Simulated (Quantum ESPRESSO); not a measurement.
Run report: GaSb, phonon calculation (part 1 of 2)

GaSb (2 atoms in the cell), computed with Kohn-Sham DFT of a periodic cell, BLYP, PseudoDojo 0.4.1 SR PBE standard, no spin polarisation (Quantum ESPRESSO 7.5).

The structure derives from an entry of the Crystallography Open Database.

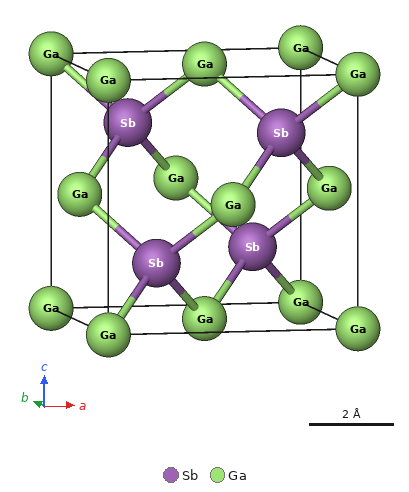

The structure (ball-and-stick view of the cell 4 times as large as that of the calculation, set on its symmetry axes, seen slightly off an axis). Near neighbours in the crystal (not all of them lie inside the picture): Sb has 4 Ga at 2.65 Å; Ga has 4 Sb at 2.65 Å.

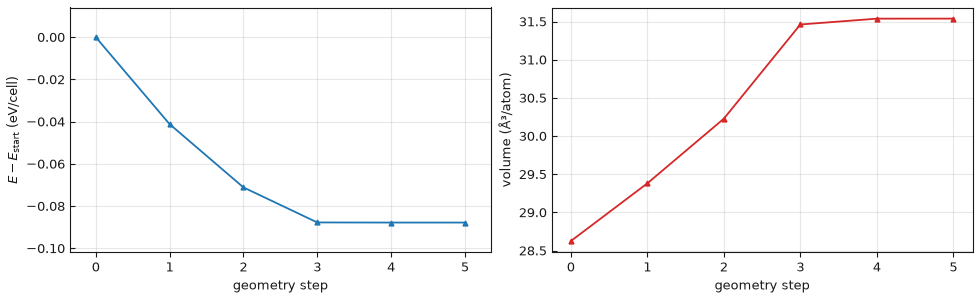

Progress of the relaxation, step by step (steps are counted from 0).

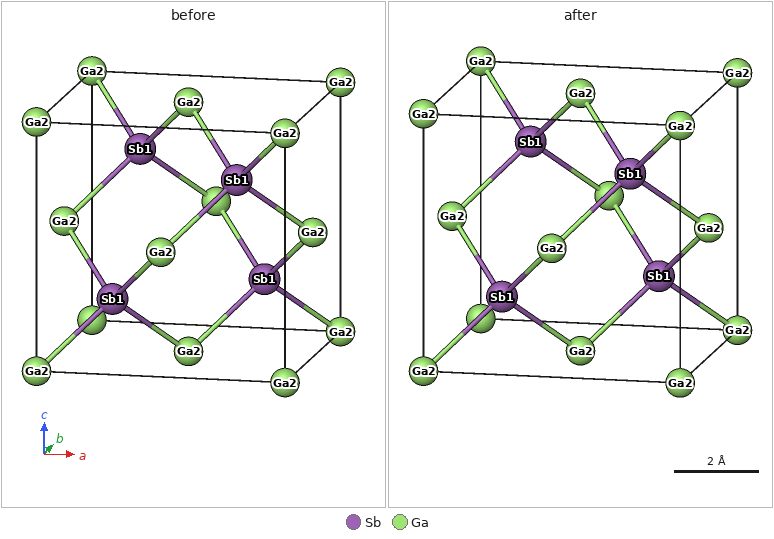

Before (left) and after (right) the relaxation, at one scale (ball-and-stick view of the cell 4 times as large as that of the calculation, set on its symmetry axes, seen slightly off an axis). After 5 geometry steps the energy has fallen by 87.8 meV per cell of the calculation. All forces vanish by symmetry, so only the cell relaxes. No atom moves by more than 0.005 Å relative to the cell. The drawn cell changes as follows: a = b = c 6.118 → 6.319 Å (+3.3 %); the volume changes by +10.2 %. Distances before and after: Sb1–Ga2 2.649 → 2.736 Å. The space group stays F-43m (No. 216). (Atoms are counted from 1 in the order of the input.)

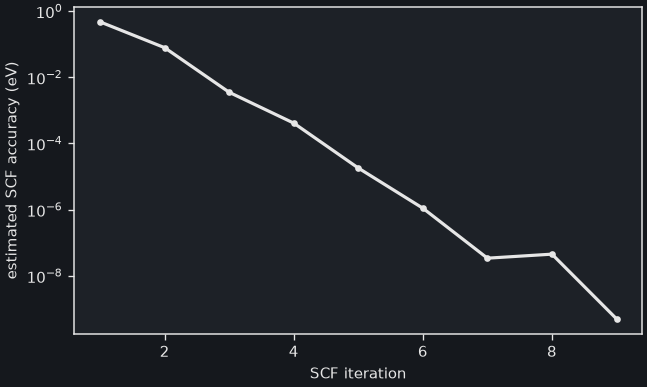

Convergence of the self-consistent field: estimated SCF accuracy against the iteration. The field takes 9 iterations in all.

These pictures come from the run below.

### The input
```
&CONTROL
  calculation = 'scf'
  prefix = 'pwscf'
  outdir = './tmp'
  pseudo_dir = './pseudo'
  tprnfor = .true.
  tstress = .true.
  disk_io = 'low'
/
&SYSTEM
  ibrav = 0
  nat = 2
  ntyp = 2
  ecutwfc = 80
  nbnd = 21
  input_dft = 'blyp'
  occupations = 'smearing'
  smearing = 'mv'
  degauss = 0.01999163
/
&ELECTRONS
  conv_thr = 4d-10
  electron_maxstep = 120
  mixing_beta = 0.5
/
ATOMIC_SPECIES
Sb   121.7600 Sb.upf
Ga    69.7230 Ga.upf
CELL_PARAMETERS angstrom
   0.0000000000    3.0590000000    3.0590000000
   3.0590000000    0.0000000000    3.0590000000
   3.0590000000    3.0590000000    0.0000000000
ATOMIC_POSITIONS crystal
Sb     0.7500000000    0.7500000000    0.7500000000
Ga     0.0000000000    0.0000000000    0.0000000000
K_POINTS automatic
8 8 8 0 0 0
```

### File relax.in
```
&CONTROL
  calculation = 'vc-relax'
  prefix = 'pwscf'
  outdir = './tmp'
  pseudo_dir = './pseudo'
  tprnfor = .true.
  tstress = .true.
  disk_io = 'low'
  nstep = 40
  forc_conv_thr = 0.0001
  etot_conv_thr = 1d-06
/
&SYSTEM
  ibrav = 0
  nat = 2
  ntyp = 2
  ecutwfc = 80
  nbnd = 21
  input_dft = 'blyp'
  occupations = 'smearing'
  smearing = 'mv'
  degauss = 0.01999163
/
&ELECTRONS
  conv_thr = 4d-10
  electron_maxstep = 120
  mixing_beta = 0.5
/
&IONS
  ion_dynamics = 'bfgs'
/
&CELL
  cell_dynamics = 'bfgs'
  press = 0
  press_conv_thr = 0.2
/
ATOMIC_SPECIES
Sb   121.7600 Sb.upf
Ga    69.7230 Ga.upf
CELL_PARAMETERS angstrom
   0.0000000000    3.0590000000    3.0590000000
   3.0590000000    0.0000000000    3.0590000000
   3.0590000000    3.0590000000    0.0000000000
ATOMIC_POSITIONS crystal
Sb     0.7500000000    0.7500000000    0.7500000000
Ga     0.0000000000    0.0000000000    0.0000000000
K_POINTS automatic
8 8 8 0 0 0
```

### File scf2.in
```
&CONTROL
  calculation = 'scf'
  prefix = 'pwscf'
  outdir = './tmp'
  pseudo_dir = './pseudo'
  tprnfor = .true.
  tstress = .true.
  disk_io = 'low'
/
&SYSTEM
  ibrav = 0
  nat = 2
  ntyp = 2
  ecutwfc = 80
  nbnd = 21
  input_dft = 'blyp'
  occupations = 'smearing'
  smearing = 'mv'
  degauss = 0.01999163
/
&ELECTRONS
  conv_thr = 1d-13
  electron_maxstep = 120
  mixing_beta = 0.5
  startingpot = 'file'
  startingwfc = 'file'
/
ATOMIC_SPECIES
Sb   121.7600 Sb.upf
Ga    69.7230 Ga.upf
CELL_PARAMETERS angstrom
   0.0000000000    3.1594508702    3.1594508702
   3.1594508702    0.0000000000    3.1594508702
   3.1594508702    3.1594508702    0.0000000000
ATOMIC_POSITIONS crystal
Sb     0.7500000000    0.7500000000    0.7500000000
Ga     0.0000000000    0.0000000000    0.0000000000
K_POINTS automatic
8 8 8 0 0 0
```

### File ph.in
```
phonons of GaSb
&INPUTPH
  prefix = 'pwscf'
  outdir = './tmp'
  tr2_ph = 1d-16
  fildyn = 'dyn'
  niter_ph = 60
  alpha_mix(1) = 0.4
/
0.0000000000 0.0000000000 0.0000000000
```

### File dynmat.in
```
&INPUT
  fildyn = 'dyn'
  asr = 'crystal'
  filout = 'dynmat.eig'
/
```

### File dyn
```
Dynamical matrix file
phonons of GaSb                                                            
  2    2   0   8.4435576   0.0000000   0.0000000   0.0000000   0.0000000   0.0000000
Basis vectors
      0.000000000    0.707106781    0.707106781
      0.707106781    0.000000000    0.707106781
      0.707106781    0.707106781    0.000000000
           1  'Sb     '    110977.45104091002     
           2  'Ga     '    63548.626962264854     
    1    1      1.0606601718      1.0606601718      1.0606601718
    2    2      0.0000000000      0.0000000000      0.0000000000

     Dynamical  Matrix in cartesian axes

     q = (    0.000000000   0.000000000   0.000000000 ) 

    1    1
  0.12069843   0.00000000    -0.00000000   0.00000000    -0.00000000   0.00000000
 -0.00000000   0.00000000     0.12069843   0.00000000    -0.00000000   0.00000000
  0.00000000   0.00000000    -0.00000000   0.00000000     0.12069843   0.00000000
    1    2
 -0.12104418   0.00000000     0.00000000   0.00000000    -0.00000000   0.00000000
  0.00000000   0.00000000    -0.12104418   0.00000000    -0.00000000   0.00000000
 -0.00000000   0.00000000    -0.00000000   0.00000000    -0.12104418   0.00000000
    2    1
 -0.12104418   0.00000000     0.00000000   0.00000000     0.00000000   0.00000000
 -0.00000000   0.00000000    -0.12104418   0.00000000     0.00000000   0.00000000
  0.00000000   0.00000000     0.00000000   0.00000000    -0.12104418   0.00000000
    2    2
  0.13461085   0.00000000     0.00000000   0.00000000     0.00000000   0.00000000
  0.00000000   0.00000000     0.13461085   0.00000000     0.00000000   0.00000000
  0.00000000   0.00000000     0.00000000   0.00000000     0.13461085   0.00000000

     Diagonalizing the dynamical matrix

     q = (    0.000000000   0.000000000   0.000000000 ) 

 **************************************************************************
     freq (    1) =       0.883988 [THz] =      29.486658 [cm-1]
 (  0.492924 -0.000000  0.379567 -0.000000 -0.385577  0.000000 ) 
 (  0.458886 -0.000000  0.353357 -0.000000 -0.358952  0.000000 ) 
     freq (    2) =       0.883988 [THz] =      29.486658 [cm-1]
 ( -0.377642  0.000000  0.614890  0.000000  0.122525  0.000000 ) 
 ( -0.351565  0.000000  0.572430  0.000000  0.114064  0.000000 ) 
     freq (    3) =       0.883988 [THz] =      29.486658 [cm-1]
 (  0.387463  0.000000  0.116425  0.000000  0.609945  0.000000 ) 
 (  0.360707  0.000000  0.108386  0.000000  0.567827  0.000000 ) 
     freq (    4) =       5.823696 [THz] =     194.257585 [cm-1]
 ( -0.228053  0.000000  0.321497  0.000000  0.256758  0.000000 ) 
 (  0.427798  0.000000 -0.603087  0.000000 -0.481646  0.000000 ) 
     freq (    5) =       5.823696 [THz] =     194.257585 [cm-1]
 ( -0.410019  0.000000 -0.153184  0.000000 -0.172371  0.000000 ) 
 (  0.769144  0.000000  0.287354  0.000000  0.323347  0.000000 ) 
     freq (    6) =       5.823696 [THz] =     194.257585 [cm-1]
 (  0.034194  0.000000  0.307356  0.000000 -0.354480  0.000000 ) 
 ( -0.064144  0.000000 -0.576560  0.000000  0.664960  0.000000 ) 
 **************************************************************************
```

Launched with:
```bash
OMP_NUM_THREADS=1 pw.x -in pw.in > pw.out
OMP_NUM_THREADS=1 pw.x -in relax.in > relax.out
OMP_NUM_THREADS=1 pw.x -in scf2.in > scf2.out
OMP_NUM_THREADS=1 ph.x -in ph.in > ph.out
OMP_NUM_THREADS=1 dynmat.x -in dynmat.in > dynmat.out
```

### Output
```
This program is part of the open-source Quantum ESPRESSO suite
     for quantum simulation of materials; please cite
         "P. Giannozzi et al., J. Phys.:Condens. Matter 21 395502 (2009);
         "P. Giannozzi et al., J. Phys.:Condens. Matter 29 465901 (2017);
         "P. Giannozzi et al., J. Chem. Phys. 152 154105 (2020);
          URL
     in publications or presentations arising from this work. More details at

     IMPORTANT: XC functional enforced from input :
     Exchange-correlation= BLYP
                           (   1   3   1   3   0   0   0)
     Any further DFT definition will be discarded
     Please, verify this is what you really want

     Message from routine setup:
     using ibrav=0 with symmetry is DISCOURAGED, use correct ibrav instead

     G-vector sticks info
     --------------------
     sticks:   dense  smooth     PW     G-vecs:    dense   smooth      PW
     Sum        1483    1483    433                37461    37461    5817

     Using Slab Decomposition

     bravais-lattice index     =            0
     lattice parameter (alat)  =       8.1751  a.u.
     unit-cell volume          =     386.3359 (a.u.)^3
     number of atoms/cell      =            2
     number of atomic types    =            2
     number of electrons       =        28.00
     number of Kohn-Sham states=           21
     kinetic-energy cutoff     =      80.0000  Ry
     charge density cutoff     =     320.0000  Ry
     scf convergence threshold =      4.0E-10
     mixing beta               =       0.5000
     number of iterations used =            8  plain     mixing
     Exchange-correlation= BLYP
                           (   1   3   1   3   0   0   0)

     celldm(1)=   8.175105  celldm(2)=   0.000000  celldm(3)=   0.000000
     celldm(4)=   0.000000  celldm(5)=   0.000000  celldm(6)=   0.000000

     crystal axes: (cart. coord. in units of alat)
               a(1) = (   0.000000   0.707107   0.707107 )
               a(2) = (   0.707107   0.000000   0.707107 )
               a(3) = (   0.707107   0.707107   0.000000 )

     reciprocal axes: (cart. coord. in units 2 pi/alat)
               b(1) = ( -0.707107  0.707107  0.707107 )
               b(2) = (  0.707107 -0.707107  0.707107 )
               b(3) = (  0.707107  0.707107 -0.707107 )

     PseudoPot. # 1 for Sb read from file:
     Sb.upf
     Pseudo is Norm-conserving + core correction, Zval = 15.0
     Generated using ONCVPSP code by D. R. Hamann
     Using radial grid of 1434 points,  6 beta functions with:
                l(1) =   0
                l(2) =   0
                l(3) =   1
                l(4) =   1
                l(5) =   2
                l(6) =   2

     PseudoPot. # 2 for Ga read from file:
     Ga.upf
     Pseudo is Norm-conserving + core correction, Zval = 13.0
     Generated using ONCVPSP code by D. R. Hamann
     Using radial grid of 1902 points,  6 beta functions with:
                l(1) =   0
                l(2) =   0
                l(3) =   1
                l(4) =   1
                l(5) =   2
                l(6) =   2

     atomic species   valence    mass     pseudopotential
     Sb               15.00   121.76000     Sb( 1.00)
     Ga               13.00    69.72300     Ga( 1.00)

     24 Sym. Ops. (no inversion) found

   Cartesian axes

     site n.     atom                  positions (alat units)
         1        Sb     tau(   1) = (   1.0606602   1.0606602   1.0606602  )
         2        Ga     tau(   2) = (   0.0000000   0.0000000   0.0000000  )

     number of k points=    29  Marzari-Vanderbilt smearing, width (Ry)=  0.0200
                       cart. coord. in units 2pi/alat
        k(    1) = (   0.0000000   0.0000000   0.0000000), wk =   0.0039062
        k(    2) = (   0.0883883   0.0883883  -0.0883883), wk =   0.0312500
        k(    3) = (   0.1767767   0.1767767  -0.1767767), wk =   0.0312500
        k(    4) = (   0.2651650   0.2651650  -0.2651650), wk =   0.0312500
        k(    5) = (  -0.3535534  -0.3535534   0.3535534), wk =   0.0156250
        k(    6) = (   0.1767767   0.0000000   0.0000000), wk =   0.0234375
        k(    7) = (   0.2651650   0.0883883  -0.0883883), wk =   0.0937500
        k(    8) = (   0.3535534   0.1767767  -0.1767767), wk =   0.0937500
        k(    9) = (  -0.2651650  -0.4419417   0.4419417), wk =   0.0937500
        k(   10) = (  -0.1767767  -0.3535534   0.3535534), wk =   0.0937500
        k(   11) = (  -0.0883883  -0.2651650   0.2651650), wk =   0.0937500
        k(   12) = (   0.0000000  -0.1767767   0.1767767), wk =   0.0468750
        k(   13) = (   0.3535534   0.0000000   0.0000000), wk =   0.0234375
        k(   14) = (   0.4419417   0.0883883  -0.0883883), wk =   0.0937500
        k(   15) = (  -0.1767767  -0.5303301   0.5303301), wk =   0.0937500
        k(   16) = (  -0.0883883  -0.4419417   0.4419417), wk =   0.0937500
        k(   17) = (   0.0000000  -0.3535534   0.3535534), wk =   0.0468750
        k(   18) = (   0.5303301  -0.0000000   0.0000000), wk =   0.0234375
        k(   19) = (  -0.0883883  -0.6187184   0.6187184), wk =   0.0937500
        k(   20) = (   0.0000000  -0.5303301   0.5303301), wk =   0.0468750
        k(   21) = (  -0.7071068   0.0000000   0.0000000), wk =   0.0117188
        k(   22) = (   0.3535534   0.1767767   0.0000000), wk =   0.0937500
        k(   23) = (  -0.2651650  -0.4419417   0.6187184), wk =   0.1875000
        k(   24) = (  -0.1767767  -0.3535534   0.5303301), wk =   0.0937500
        k(   25) = (  -0.1767767  -0.5303301   0.7071068), wk =   0.0937500
        k(   26) = (  -0.0883883  -0.4419417   0.6187184), wk =   0.1875000
        k(   27) = (   0.0000000  -0.3535534   0.5303301), wk =   0.0937500
        k(   28) = (  -0.7071068   0.1767767  -0.0000000), wk =   0.0468750
        k(   29) = (  -0.7071068   0.3535534   0.0000000), wk =   0.0234375

     Dense  grid:    37461 G-vectors     FFT dimensions: (  48,  48,  48)

     Initial potential from superposition of free atoms

     starting charge      27.9968, renormalised to      28.0000
     Starting wfcs are   18 randomized atomic wfcs +    3 random wfcs

     Self-consistent Calculation

     iteration #  1     ecut=    80.00 Ry     beta= 0.50
     Davidson diagonalization with overlap
     ethr =  1.00E-02,  avg # of iterations =  5.6

     Threshold (ethr) on eigenvalues was too large:
     Diagonalizing with lowered threshold

     Davidson diagonalization with overlap
     ethr =  1.20E-04,  avg # of iterations =  3.4

     total energy              =    -334.25476908 Ry
     estimated scf accuracy    <       0.03475328 Ry
```

Timing: the BLYP phonon run behind this took 23 min of wall time on one thread of Intel Xeon Platinum 8259CL (Skylake/Cascade Lake). The host was shared, so the time is rough.
